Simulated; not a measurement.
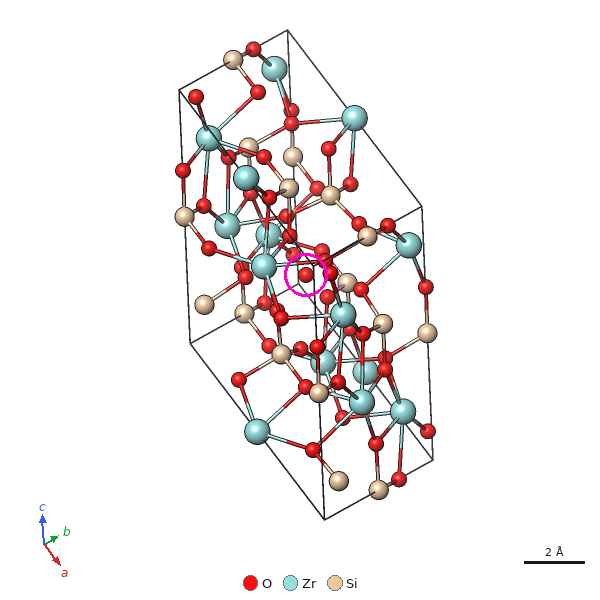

Ball-and-stick drawing of the structure, looking slightly off an axis. Lines trace the edges of the supercell. The host is ZrSiO₄, in a cell of 48 sites, and the cell is neutral. A ring marks the defect's site.

Question: Where does the cell differ from the host, and how?

Answer: Oxygen on a zirconium site (an antisite). It has no bonds drawn to it. Some metal-metal contacts may not be counted.

The atoms were relaxed in the host's cell with DFT PBE, scalar-relativistic, plane waves, PAW.

Run time: the PBE relaxation behind this (48 atoms in its input) took 11 min of wall time on 4 threads of Arm Neoverse N1, with a peak memory of 2.3 GiB. The machine was shared, and the program was a development build.
